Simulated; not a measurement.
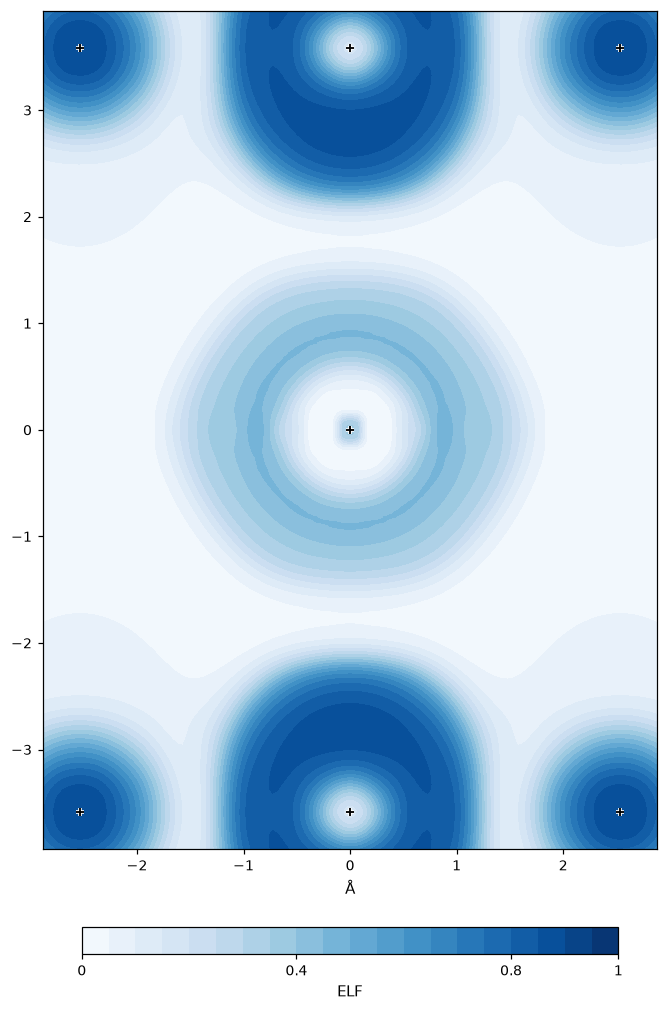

The electron localisation function on a plane through atoms (crosses mark nuclei in the plane).

These are results of an electronic-structure code, DFT PBE, scalar-relativistic, plane waves, PAW, not measurements.

Candidates:
A. HfPbO$_{3}$, a = 4.17 Å, b = 4.17 Å, c = 4.17 Å, α = 90.00°, β = 90.00°, γ = 90.00°. Space group Pm-3m; a cell that goes back to a database of computed crystals (as listed there, or changed since), not necessarily the ambient phase.
B. MnTlCl$_{3}$, a = 5.07 Å, b = 5.07 Å, c = 5.07 Å, α = 90.00°, β = 90.00°, γ = 90.00°. Space group Pm-3m; a cell that goes back to a database of computed crystals (as listed there, or changed since), not necessarily the ambient phase; spin-polarised.
C. ZrPbO$_{3}$, a = 4.19 Å, b = 4.19 Å, c = 4.19 Å, α = 90.00°, β = 90.00°, γ = 90.00°. Space group Pm-3m; a cell that goes back to a database of computed crystals (as listed there, or changed since), not necessarily the ambient phase.

> Which candidate gave the map?

Candidate B: MnTlCl$_{3}$ on the (101) plane of the conventional cell, which holds Mn, Tl and Cl. Mn–Cl (2.53 Å): the ELF peaks at about 0.85 in the valence shell of Cl, 0.8 Å from its nucleus, and is about 0.35 at the midpoint. Tl–Cl (3.58 Å): the ELF is about 0.05 at the midpoint; no shared electron pair shows on this line.

Timing: 3 timed runs behind this (PBE cell relaxation; inputs of 5 atoms) needed 5 to 28 s of wall time each, on one thread of Arm Neoverse V2 or Intel Xeon 6975P-C (Granite Rapids). Launch command: `dft run input.yaml --threads 1 --pin off --max-ram 2560MiB --backend cpu --events-out ev --progress --plain --runs-dir out`. The hosts were shared, and the program was a development build.
